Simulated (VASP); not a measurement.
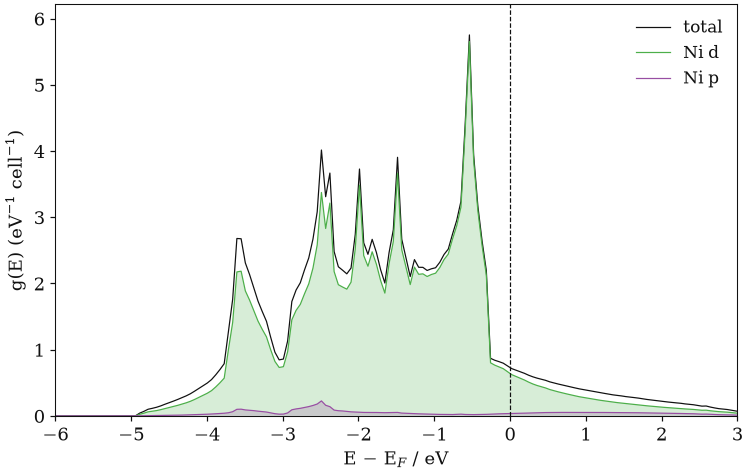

Density of states. Energies are counted from the Fermi level. The partial curves are projected inside the PAW spheres; the rest of the total lies in parts that aren't drawn and between the spheres.

System: rocksalt NiH, space group Fm-3m, 2 atoms in the primitive cell; cubic a = 3.677 Å.

Method: LDA, VASP PAW LDA potentials, release 64 (Ni, H), no spin polarisation, no spin-orbit coupling, 15×15×15 k mesh in the self-consistent step, 520 eV cutoff, Fermi-Dirac smearing of 0.05 eV (VASP 6.6.1).

**What is the density of states at the Fermi level?**

It is a metal. The density of states is about 0.74 per eV and cell at the Fermi level (mean within 0.1 eV) and changes fast nearby: within 0.3 eV it runs from 0.59 to 1.9 per eV and cell.

**Where is the tallest peak in the window, and which states make it?**

The tallest peak in the window is at −0.5 eV; by projected weight it is Ni d almost alone (inside the spheres).

The density of states was taken on a 23×23×23 mesh with the tetrahedron method. The cell comes from a database of computed structures, and whether it is the stable form of this composition wasn't checked.

Time and hardware: the VASP run behind this (2 atoms in its input) took 39 s on one MPI rank of Intel Xeon Platinum 8259CL (Skylake/Cascade Lake). Launch command: `mpirun -np 1 vasp_std > vasp.out`. The host was shared with other jobs.
